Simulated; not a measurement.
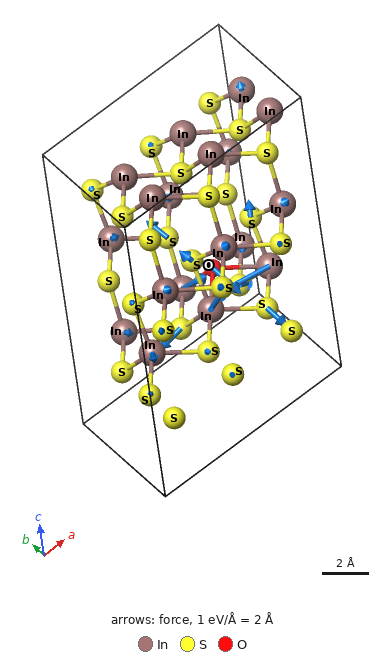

Starting geometry of a defect cell of composition In$_{18}$S$_{27}$O with the computed forces as blue arrows. Style: ball-and-stick. Shown: the cell of the calculation (origin shifted), slightly off an axis.

Case: O interstitial, charge +0, atoms relaxed at the host's cell.

The calculation used an electronic-structure code, DFT PBE, scalar-relativistic, plane waves, PAW. (plane-wave cutoff 420 eV; k-point mesh 2 × 2 × 2; occupations gaussian; smearing width 0.01 eV; no spin polarisation; atoms relaxed in a fixed cell; force threshold 0.025 eV/Å; at most 45 steps)

**Is this structure relaxed? If not, where do the atoms go?**

It isn't relaxed: the largest force vector, on In atoms, is 1.14 eV/Å. The final displacements follow the starting forces only in part (cosine between the two patterns 0.48). The largest moves, 0.88 Å, are those of S atoms. By element the largest moves are S 0.88 Å, In 0.50 Å, O 0.31 Å. The cell doesn't change. Near-neighbour distances that change, for instance: In–O 2.613 → 2.186 Å, In–O 2.543 → 2.136 Å, In–S 2.541 → 2.725 Å, In–S 2.417 → 2.560 Å. Bond angles that change, for instance: S–In–O 67.7° → 95.1°, S–In–S 113.2° → 88.1°, In–S–In 109.9° → 86.1°. After 10 geometry steps the energy has fallen by 1.742 eV per cell of the calculation. The largest force component goes from 0.98 to 0.0094 eV/Å. The run took about 50 core-minutes on a shared host.
